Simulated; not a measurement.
# MgTe: a jump into a vacancy on the Mg sites, part 3 of 4

This session takes MgTe and sets out to estimate the barrier for vacancy migration on the Mg sites.

DFT PBEsol, scalar-relativistic, plane waves, PAW. Earlier steps stand in the parts before.

### Step 5. Relaxing the state after the jump

input.yaml, as its differences from that of step 4:

```diff
@@ -6,3 +6,3 @@
   atoms:
-    - { symbol: Mg, position: [0.0, 0.25, 0.5] }
+    - { symbol: Mg, position: [0.0, 0.0, 0.5] }
     - { symbol: Mg, position: [0.5, 0.0, 0.5] }
@@ -40,3 +40,2 @@
   f_tol: 0.02
-  max_steps: 60
-  escape_saddle: false
+  max_steps: 50
```

Launch:

```
> dft run input.yaml --threads 4 --pin off --max-ram 9216MiB --backend cpu --events-out ev --progress --plain --runs-dir out
```

The log of the run:

```text
Warning: output.stress: scf.convergence.dr2_threshold = 1e-7 eV (the SCF's general default) is looser than the 1.5e-9 eV advised for a printed stress (1e-10 eV for each atom of the cell: 15). What an SCF threshold leaves in a stress goes as its square root, and in the free energy as the threshold itself, and one threshold admits the most on a small cell: of the crystals measured, under no hybrid functional and no lock of the moments, on runs that ended without the residual-converged pass, on stresses that held no estimate of that error, the worst erred by over 100 MPa in a component at 1e-7 eV an atom and by under 5 at 1e-10. Every solve of this run answers to scf.convergence.dr2_threshold, and the tensor of one is reported: a single SCF on the reported geometry and on this run's grids (its basis.xc_grid and basis.ecutrho_ratio typed), with scf.convergence.dr2_threshold at 1.5e-9 eV or tighter, prints it and tightens no other solve. Else set scf.convergence.dr2_threshold to 1.5e-9 eV or tighter. The threshold is an SCF's pass mark: one that does not reach it within its budget of iterations ends unconverged, or closes short of it on a stop that the run arms, and scf.convergence.dr2_threshold's page says what that costs each kind of run
Warning: RAYON_NUM_THREADS=4 ignored (pool sized by the plan → 4); use --threads N
Engine: dft, aarch64-unknown-linux-gnu
Pseudopotentials: kind: paw
Pseudopotential: Mg, paw, valence charge 10, recommended cutoff 420 eV (normal), Mg.paw
Pseudopotential: Te, paw, valence charge 16, recommended cutoff 420 eV (normal), Te.paw
Functional definition: PBEsol
  exchange = pbesol_x
  correlation = pbesol_c
Crystal: 15 atoms, lattice volume = 533.896 Å³
Basis set: ecut = 420 eV, 10417 PW (Γ), exchange–correlation on 128×128×128 points (8 copies of the dense FFT grid, shifted against one another)
Bands: 119, of which v1, the nominal top of the filled ones, is band 99 counted from 1 (98 counted from 0)
Symmetry: 24 space group operations
Space group: F-43m (ITA 216), of the structure as read, at distance tolerance 8.1e-5 Å
k-points: 8 of 64 (time reversal used)
Non-local potential: Mg, projectors of the file, l = 0: 3, l = 1: 2, l = 2: 1
Non-local potential: Te, projectors of the file, l = 0: 2, l = 1: 2, l = 2: 2, l = 3: 2
PAW form: soft (Blöchl's): semilocal exchange-correlation on the pseudo side does not see the compensation charge
PAW frozen core: Mg, regenerated for the run's functional, and the local potential with it (the file was generated under x = pbe(κ = 0.804, μ = 0.2195149727645171), c = pbe(β = 0.06672455060314922))
PAW frozen core: Te, regenerated for the run's functional, and the local potential with it (the file was generated under x = pbe(κ = 0.804, μ = 0.2195149727645171), c = pbe(β = 0.06672455060314922))
PAW one-centre angular grid: Mg, 110 points (default); XC on 64 Gauss nodes
PAW one-centre angular grid: Te, 590 points (default); XC on 64 Gauss nodes
Initial density: superposition of atomic densities (neutral atoms: chi_scale 0, normalization atom), corrected by the library's trained network
Initial wavefunctions: pseudopotential atomic-orbital guess
Functional: x = pbesol(κ = 0.804, μ = 0.12345679012345678), c = pbesol(β = 0.046)
SCF iter   1: F=—  HF=-68605.664672 eV  |F-HF|=—  |Δ(HF+E_count)|=         —  Δρ=2.43e-3  dr2=8.92e-2  ethr=1.77e-3  ⟨swp⟩=6.6  Hψ=3745  notcnv=0  defer=71
preconditioner: auto → LDOS  [insulator: Δε(μ)=0.066 eV  Ē_g=8.161 eV  σ=0.050 eV  W_gap=0.54  n_scr=112 (ndim 8)  ℏωp=12.7 eV  f_vac=0.115  D(μ)=12.16/eV (n_scr^D=64)  ε∞_Penn≈3.4  β→1.0]
SCF iter   2: F=—  HF=-68605.641856 eV  |F-HF|=—  |Δ(HF+E_count)|=   2.28e-2  Δρ=1.18e-3  dr2=9.96e-3  ethr=4.51e-5  ⟨swp⟩=3.1  Hψ=1948  notcnv=0  defer=98
SCF iter   3: F=—  HF=-68605.639927 eV  |F-HF|=—  |Δ(HF+E_count)|=   1.93e-3  Δρ=5.99e-4  dr2=8.35e-3  ethr=5.03e-6  ⟨swp⟩=2.5  Hψ=1670  notcnv=0  defer=98
SCF iter   4: F=—  HF=-68605.638078 eV  |F-HF|=—  |Δ(HF+E_count)|=   1.85e-3  Δρ=2.68e-4  dr2=5.61e-4  ethr=4.22e-6  ⟨swp⟩=2.1  Hψ=1212  notcnv=0  defer=98
SCF iter   5: F=—  HF=-68605.637849 eV  |F-HF|=—  |Δ(HF+E_count)|=   2.29e-4  Δρ=9.58e-5  dr2=8.62e-5  ethr=2.83e-7  ⟨swp⟩=2.0  Hψ=1615  notcnv=0  defer=98
SCF iter   6: F=—  HF=-68605.637840 eV  |F-HF|=—  |Δ(HF+E_count)|=   8.85e-6  Δρ=4.09e-5  dr2=1.56e-5  ethr=4.35e-8  ⟨swp⟩=2.0  Hψ=1567  notcnv=0  defer=98
SCF iter   7: F=-68605.637837 eV  HF=-68605.637837 eV  |F-HF|=3.12e-7  |Δ(HF+E_count)|=   2.73e-6  Δρ=1.23e-5  dr2=1.03e-6  ethr=5.05e-9  ⟨swp⟩=21.6  Hψ=10509  notcnv=0
SCF 1 converged in 7 iterations: F = -68605.637837 eV  dr2 = 1.03e-6
relax step   1: F+E_penalty+E_count = -68605.63783678 eV  Δ(F+E_penalty+E_count) = +0.000e0 eV  max|allowed force component| = 4.986e-2 eV/Å  Δτ_max = 0.0000 Å  (7 SCF iters, dr2 threshold 1.00e-5 eV, accepted)
Initial density: handed on by an earlier stage of this run
Initial wavefunctions: those handed on with the density
iter 1 solved again at ethr=2.49e-6 eV; its pass at ethr=3.10e-3 eV (dr2=4.94e-3 eV) is discarded
SCF iter   1: F=—  HF=-68605.651794 eV  |F-HF|=—  |Δ(HF+E_count)|=         —  Δρ=1.08e-3  dr2=5.75e-3  ethr=2.49e-6  ⟨swp⟩=3.0  Hψ=2981  notcnv=0  defer=94
preconditioner: auto → LDOS  [insulator: Δε(μ)=0.075 eV  Ē_g=8.139 eV  σ=0.050 eV  W_gap=0.57  n_scr=112 (ndim 8)  ℏωp=12.7 eV  f_vac=0.099  D(μ)=11.58/eV (n_scr^D=64)  ε∞_Penn≈3.4  β→1.0]
SCF iter   2: F=—  HF=-68605.651877 eV  |F-HF|=—  |Δ(HF+E_count)|=   8.24e-5  Δρ=6.20e-4  dr2=4.41e-3  ethr=2.49e-6  ⟨swp⟩=2.5  Hψ=1440  notcnv=0  defer=94
SCF iter   3: F=—  HF=-68605.650920 eV  |F-HF|=—  |Δ(HF+E_count)|=   9.57e-4  Δρ=2.24e-4  dr2=7.77e-4  ethr=2.23e-6  ⟨swp⟩=2.0  Hψ=1426  notcnv=0  defer=94
SCF iter   4: F=—  HF=-68605.650784 eV  |F-HF|=—  |Δ(HF+E_count)|=   1.36e-4  Δρ=1.18e-4  dr2=1.09e-4  ethr=3.93e-7  ⟨swp⟩=2.0  Hψ=1255  notcnv=0  defer=94
SCF iter   5: F=—  HF=-68605.650773 eV  |F-HF|=—  |Δ(HF+E_count)|=   1.09e-5  Δρ=4.39e-5  dr2=1.21e-5  ethr=5.49e-8  ⟨swp⟩=2.0  Hψ=1424  notcnv=0  defer=94
SCF iter   6: F=—  HF=-68605.650570 eV  |F-HF|=—  |Δ(HF+E_count)|=   2.03e-4  Δρ=1.50e-5  dr2=1.80e-6  ethr=6.13e-9  ⟨swp⟩=2.0  Hψ=1590  notcnv=0  defer=94
SCF iter   7: F=—  HF=-68605.650569 eV  |F-HF|=—  |Δ(HF+E_count)|=   1.78e-7  Δρ=3.83e-6  dr2=1.09e-7  ethr=9.10e-10  ⟨swp⟩=2.1  Hψ=1595  notcnv=0  defer=94
SCF iter   8: F=-68605.650569 eV  HF=-68605.650569 eV  |F-HF|=7.28e-11  |Δ(HF+E_count)|=   7.44e-9  Δρ=9.46e-7  dr2=5.98e-9  ethr=5.05e-11  ⟨swp⟩=16.2  Hψ=6749  notcnv=0
SCF 2 converged in 8 iterations: F = -68605.650569 eV  dr2 = 5.98e-9
relax step   2: F+E_penalty+E_count = -68605.65056944 eV  Δ(F+E_penalty+E_count) = -1.273e-2 eV  max|allowed force component| = 1.835e-2 eV/Å  Δτ_max = 0.0605 Å  (8 SCF iters, accepted)
SCF iter   1: F=—  HF=-68605.652059 eV  |F-HF|=—  |Δ(HF+E_count)|=         —  Δρ=7.94e-4  dr2=2.86e-3  ethr=7.61e-6  ⟨swp⟩=3.9  Hψ=2117  notcnv=0  defer=96
preconditioner: auto → LDOS  [insulator: Δε(μ)=0.079 eV  Ē_g=8.129 eV  σ=0.050 eV  W_gap=0.59  n_scr=112 (ndim 8)  ℏωp=12.7 eV  f_vac=0.097  D(μ)=11.43/eV (n_scr^D=64)  ε∞_Penn≈3.4  β→1.0]
SCF iter   2: F=—  HF=-68605.652433 eV  |F-HF|=—  |Δ(HF+E_count)|=   3.73e-4  Δρ=4.66e-4  dr2=3.09e-3  ethr=1.44e-6  ⟨swp⟩=2.0  Hψ=1832  notcnv=0  defer=96
SCF iter   3: F=—  HF=-68605.651727 eV  |F-HF|=—  |Δ(HF+E_count)|=   7.05e-4  Δρ=1.47e-4  dr2=4.05e-4  ethr=1.44e-6  ⟨swp⟩=2.0  Hψ=1422  notcnv=0  defer=96
SCF iter   4: F=—  HF=-68605.651643 eV  |F-HF|=—  |Δ(HF+E_count)|=   8.47e-5  Δρ=6.33e-5  dr2=2.67e-5  ethr=2.04e-7  ⟨swp⟩=2.0  Hψ=1191  notcnv=0  defer=96
SCF iter   5: F=—  HF=-68605.651467 eV  |F-HF|=—  |Δ(HF+E_count)|=   1.76e-4  Δρ=2.94e-5  dr2=6.85e-6  ethr=1.35e-8  ⟨swp⟩=2.0  Hψ=1422  notcnv=0  defer=96
SCF iter   6: F=—  HF=-68605.651467 eV  |F-HF|=—  |Δ(HF+E_count)|=   5.89e-8  Δρ=9.33e-6  dr2=8.02e-7  ethr=3.46e-9  ⟨swp⟩=2.0  Hψ=1037  notcnv=0  defer=96
SCF iter   7: F=-68605.651467 eV  HF=-68605.651467 eV  |F-HF|=5.02e-9  |Δ(HF+E_count)|=   3.51e-8  Δρ=2.13e-6  dr2=2.25e-8  ethr=5.05e-11  ⟨swp⟩=14.8  Hψ=7661  notcnv=0
SCF 3 converged in 7 iterations: F = -68605.651467 eV  dr2 = 2.25e-8
relax step   3: F+E_penalty+E_count = -68605.65146652 eV  Δ(F+E_penalty+E_count) = -8.971e-4 eV  max|allowed force component| = 1.523e-2 eV/Å  Δτ_max = 0.0253 Å  (7 SCF iters, accepted)
SCF converged after 7 iterations
Free energy (F): -68605.651467 eV
Harris-Foulkes:  -68605.651467 eV  (|F-HF|=5.02e-9)
Internal energy: -68605.637179 eV  (E = F + TS)
E sigma→0 (E₀):  -68605.644323 eV
Entropy (-TS):   -0.014287 eV (-0.952 meV/atom)
Fermi energy:    3.932607 eV
--- Per-component energies (eV) ---
  E_band       = -5062.774677
  E_kinetic    = 1972.533052
  E_local      = -25158.758045  (includes V_loc(G=0)·N_el)
  E_nonlocal   = -1785.598547
  E_hartree    = 12118.696523
  E_xc         = -1182.620254
  E_vxc        = -1087.279768  (∫ρ·V_xc dr)
  E_paw        = -38652.607779  (= ΣΔE_a)
  E_vpaw       = -3241.063341  (= ΣTr[D̂ρ^β])
  E_aug_tail   = -0.001510  (compensation charges beyond the density's cutoff)
  E_ewald      = -15920.691177
  E_core_change = 3.410557  (= ΣΔE_core)
  E_smearing   = -0.014287  (= −TS)
  E_closure    = -0.000000  (closes the sum)
  Σ components = -68605.651467   (vs F -68605.651467, Δ=0.00e0)
--- Forces (eV/Å), atoms counted from 1 ---
  atom   1  Mg     0.00000000     0.00000000     0.01170221
  atom   2  Mg     0.00000000     0.01170221     0.00000000
  atom   3  Mg    -0.01170221     0.00000000    -0.00000000
  atom   4  Mg     0.01170221     0.00000000     0.00000000
  atom   5  Mg     0.00000000    -0.01170221     0.00000000
  atom   6  Mg     0.00000000     0.00000000    -0.00000000
  atom   7  Mg     0.00000000    -0.00000000    -0.01170221
  atom   8  Te    -0.01522994     0.01522994    -0.01522994
  atom   9  Te     0.00110862    -0.00110862    -0.00110862
  atom  10  Te    -0.01522994    -0.01522994     0.01522994
  atom  11  Te     0.01522994     0.01522994     0.01522994
  atom  12  Te     0.00110862     0.00110862     0.00110862
  atom  13  Te    -0.00110862    -0.00110862     0.00110862
  atom  14  Te     0.01522994    -0.01522994    -0.01522994
  atom  15  Te    -0.00110862     0.00110862    -0.00110862
  max |Σ_I F_I| component: 3.66e-16 eV/Å
--- Stress (GPa, compression-positive) ---
       -0.936871       0.000000      -0.000000
        0.000000      -0.936871       0.000000
       -0.000000       0.000000      -0.936871
  P = ⅓ Tr σ = -0.9369 GPa (-9.369 kbar)
--- Band table (eV; the first three rows and the last of 8) ---
  k-point 0: bands = ["-70.8424", "-70.8373", "-70.8373", "-70.8373", "-70.8373", "-70.8373", "-70.8373", "-37.7841", "-37.7841", "-37.7841", "-37.7802", "-37.7802", "-37.7802", "-37.7801", "-37.7801", "-37.7801", "-37.7791", "-37.7791", "-37.7791", "-37.7790", "-37.7790", "-37.7790", "-37.7777", "-37.7776", "-37.7776", "-37.7776", "-37.7775", "-37.7775", "-31.4321", "-31.4316", "-31.4316", "-31.4316", "-31.4187", "-31.4187", "-31.4185", "-31.4185", "-31.4185", "-31.4180", "-31.4180", "-31.4180", "-31.3747", "-31.3747", "-31.3747", "-31.3747", "-31.3747", "-31.3745", "-31.3745", "-31.3745", "-31.2171", "-31.2171", "-31.2169", "-31.2169", "-31.2169", "-31.2165", "-31.2165", "-31.2165", "-31.2140", "-31.2131", "-31.2131", "-31.2131", "-31.2071", "-31.2071", "-31.2071", "-31.2071", "-31.2071", "-31.2067", "-31.2067", "-31.2067", "-6.3391", "-5.7727", "-5.7727", "-5.7727", "-5.7185", "-5.5565", "-5.5565", "-5.5565", "0.6841", "0.6841", "0.6841", "0.6928", "0.8293", "0.8293", "1.7655", "2.6843", "2.6843", "2.6843", "2.8741", "2.8741", "2.8741", "3.4572", "3.4572", "3.4572", "3.5010", "3.5010", "3.7036", "3.7036", "3.7036", "4.1167", "4.1167", "4.1167", "6.3536", "6.7769", "6.7769", "6.7769", "7.1581", "7.1581", "7.1581", "7.2314", "7.4460", "7.4460", "8.7662", "9.3690", "9.3690", "9.3690", "9.4067", "9.4067", "9.4067", "9.5583", "9.5583"]
  k-point 1: bands = ["-70.8424", "-70.8373", "-70.8373", "-70.8373", "-70.8373", "-70.8373", "-70.8373", "-37.7841", "-37.7841", "-37.7841", "-37.7802", "-37.7802", "-37.7802", "-37.7801", "-37.7801", "-37.7801", "-37.7791", "-37.7791", "-37.7791", "-37.7791", "-37.7791", "-37.7790", "-37.7777", "-37.7776", "-37.7776", "-37.7776", "-37.7775", "-37.7775", "-31.4321", "-31.4316", "-31.4316", "-31.4316", "-31.4186", "-31.4186", "-31.4185", "-31.4185", "-31.4185", "-31.4181", "-31.4181", "-31.4180", "-31.3748", "-31.3748", "-31.3747", "-31.3747", "-31.3747", "-31.3745", "-31.3745", "-31.3745", "-31.2171", "-31.2171", "-31.2169", "-31.2169", "-31.2169", "-31.2166", "-31.2166", "-31.2165", "-31.2139", "-31.2132", "-31.2131", "-31.2131", "-31.2071", "-31.2071", "-31.2071", "-31.2070", "-31.2070", "-31.2068", "-31.2068", "-31.2067", "-6.2666", "-5.8592", "-5.7481", "-5.7481", "-5.7067", "-5.5873", "-5.5873", "-5.5830", "0.8108", "0.8108", "0.8220", "0.9640", "0.9640", "1.0061", "1.8926", "2.4797", "2.4797", "2.6081", "2.7779", "2.9107", "2.9107", "3.0496", "3.0496", "3.0796", "3.3191", "3.4386", "3.4386", "3.6142", "3.6584", "3.6584", "4.0605", "4.0605", "6.9709", "7.0767", "7.1041", "7.1041", "7.3591", "7.6917", "7.6917", "7.7504", "7.9386", "7.9386", "8.9504", "9.0654", "9.0654", "9.2945", "9.5248", "9.5248", "9.7594", "9.7697", "9.7697"]
  k-point 2: bands = ["-70.8424", "-70.8373", "-70.8373", "-70.8373", "-70.8373", "-70.8373", "-70.8373", "-37.7841", "-37.7841", "-37.7841", "-37.7802", "-37.7802", "-37.7802", "-37.7801", "-37.7801", "-37.7801", "-37.7791", "-37.7791", "-37.7791", "-37.7791", "-37.7791", "-37.7790", "-37.7776", "-37.7776", "-37.7775", "-37.7775", "-37.7775", "-37.7775", "-31.4320", "-31.4317", "-31.4316", "-31.4316", "-31.4186", "-31.4186", "-31.4185", "-31.4184", "-31.4184", "-31.4182", "-31.4182", "-31.4180", "-31.3748", "-31.3748", "-31.3747", "-31.3747", "-31.3747", "-31.3746", "-31.3746", "-31.3745", "-31.2171", "-31.2171", "-31.2169", "-31.2168", "-31.2168", "-31.2166", "-31.2166", "-31.2165", "-31.2138", "-31.2133", "-31.2131", "-31.2131", "-31.2071", "-31.2071", "-31.2071", "-31.2070", "-31.2070", "-31.2069", "-31.2069", "-31.2067", "-6.1072", "-6.0402", "-5.7064", "-5.7064", "-5.6669", "-5.6350", "-5.6350", "-5.6293", "0.9996", "1.0230", "1.0230", "1.0755", "1.0755", "1.6825", "1.9194", "2.1751", "2.3701", "2.3701", "2.4832", "2.4832", "2.5064", "3.0118", "3.0425", "3.0499", "3.0499", "3.1266", "3.3052", "3.3052", "3.6643", "3.6643", "3.9976", "3.9976", "7.3058", "7.4049", "7.5102", "7.5102", "7.5623", "7.7937", "7.7937", "8.3491", "9.0727", "9.0727", "9.1754", "9.2576", "9.2576", "9.6757", "9.6757", "9.7921", "10.0471", "10.1056", "10.1056"]
  k-point 7: bands = ["-70.8424", "-70.8373", "-70.8373", "-70.8373", "-70.8373", "-70.8373", "-70.8373", "-37.7841", "-37.7841", "-37.7841", "-37.7802", "-37.7802", "-37.7802", "-37.7802", "-37.7802", "-37.7801", "-37.7791", "-37.7791", "-37.7791", "-37.7791", "-37.7791", "-37.7791", "-37.7776", "-37.7776", "-37.7776", "-37.7776", "-37.7775", "-37.7775", "-31.4319", "-31.4318", "-31.4316", "-31.4316", "-31.4186", "-31.4186", "-31.4185", "-31.4184", "-31.4184", "-31.4182", "-31.4181", "-31.4181", "-31.3748", "-31.3747", "-31.3747", "-31.3747", "-31.3747", "-31.3746", "-31.3746", "-31.3745", "-31.2170", "-31.2170", "-31.2170", "-31.2169", "-31.2168", "-31.2166", "-31.2166", "-31.2166", "-31.2137", "-31.2135", "-31.2131", "-31.2131", "-31.2071", "-31.2071", "-31.2070", "-31.2070", "-31.2069", "-31.2069", "-31.2068", "-31.2068", "-5.9640", "-5.9615", "-5.8980", "-5.8690", "-5.6405", "-5.6283", "-5.5960", "-5.5955", "1.1517", "1.1788", "1.2006", "1.4063", "1.6720", "1.6763", "1.7032", "1.9082", "1.9526", "2.0111", "2.3526", "2.5236", "2.8921", "2.9002", "2.9069", "2.9153", "2.9980", "3.0806", "3.1576", "3.1777", "3.4228", "3.4427", "3.8136", "3.8163", "8.2056", "8.2394", "8.2520", "8.2755", "8.3368", "8.3789", "8.4464", "8.4536", "8.4902", "8.8098", "8.8420", "8.9315", "9.3226", "9.4102", "9.5941", "9.6407", "9.7057", "9.7925", "9.8355"]
--- Relaxed structure (3 steps of the walk, 3 accepted, 0 SCFs on fresh bases) ---
  F+E_penalty+E_count = -68605.65146652 eV   max|allowed force component| = 1.523e-2 eV/Å
  atoms:
    - { symbol: Mg, position: [0.0016701081495415215, -0.0016701081495415215, 0.5016701081495415] }
    - { symbol: Mg, position: [0.4983298918504584, -0.0016701081495415493, 0.5016701081495415] }
    - { symbol: Mg, position: [0.4983298918504584, 0.5016701081495414, 0.5016701081495415] }
    - { symbol: Mg, position: [0.0016701081495415493, -0.0016701081495415493, 0.9983298918504584] }
    - { symbol: Mg, position: [0.0016701081495415493, 0.5016701081495414, 0.9983298918504584] }
    - { symbol: Mg, position: [0.4999999999999999, 0.0, 0.9999999999999999] }
    - { symbol: Mg, position: [0.49832989185045834, 0.5016701081495415, 0.9983298918504582] }
    - { symbol: Te, position: [0.124077610743105, 0.12530746308563165, 0.12530746308563165] }
    - { symbol: Te, position: [0.12115013597854746, 0.6211501359785475, 0.13654959206435752] }
    - { symbol: Te, position: [0.6253074630856315, 0.12530746308563168, 0.12530746308563165] }
    - { symbol: Te, position: [0.6253074630856316, 0.6240776107431051, 0.12530746308563157] }
    - { symbol: Te, position: [0.12115013597854746, 0.13654959206435752, 0.6211501359785474] }
    - { symbol: Te, position: [0.1211501359785474, 0.6211501359785476, 0.6211501359785475] }
    - { symbol: Te, position: [0.6253074630856316, 0.12530746308563157, 0.6240776107431051] }
    - { symbol: Te, position: [0.6365495920643572, 0.6211501359785476, 0.6211501359785475] }
```

Run time: 61 s. Hardware: 4 threads of Arm Neoverse V1, shared host; peak memory 1.6 GiB.

Relaxation path:

| step | energy from step 1 (eV/cell) | largest force component (eV/Å) |
| --- | --- | --- |
| 1 | 0.0000 | 0.0499 |
| 2 | -0.0127 | 0.0184 |
| 3 | -0.0136 | 0.0152 |

Step 1 is the start.

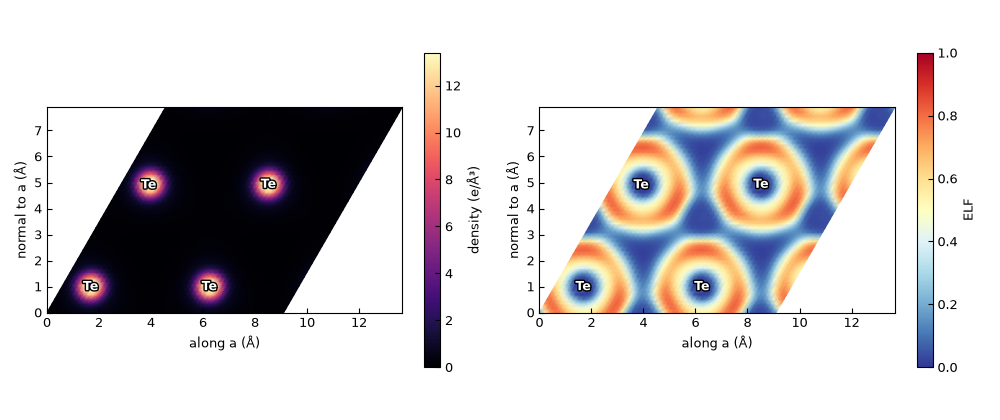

Density (left) and ELF (right) in a lattice plane of the grid's cell (edges 9.11 and 9.11 Å, at 0.125 of the third edge), which holds Te. Only atoms in the plane are labelled; the density scale stops at 13.40 e/Å³. Both are smooth fields of the valence electrons: close to the nuclei they are not physical.

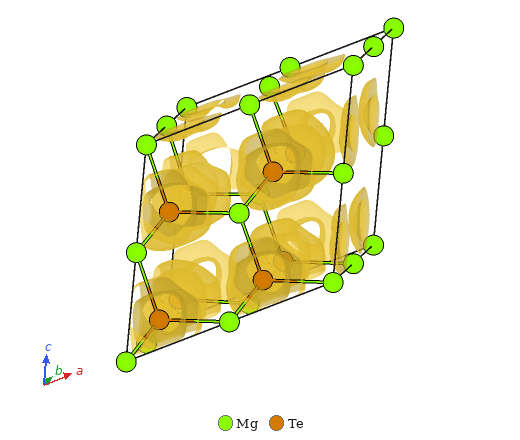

Surface of ELF = 0.67, drawn in one cell.

Outside the cores ELF peaks at 0.84 on the Te–Mg line, 1.3 Å from Te; 0.73 beside Te, off the lines to its neighbours, 1.4 Å from Te.

(Continued in part 4 of 4.)
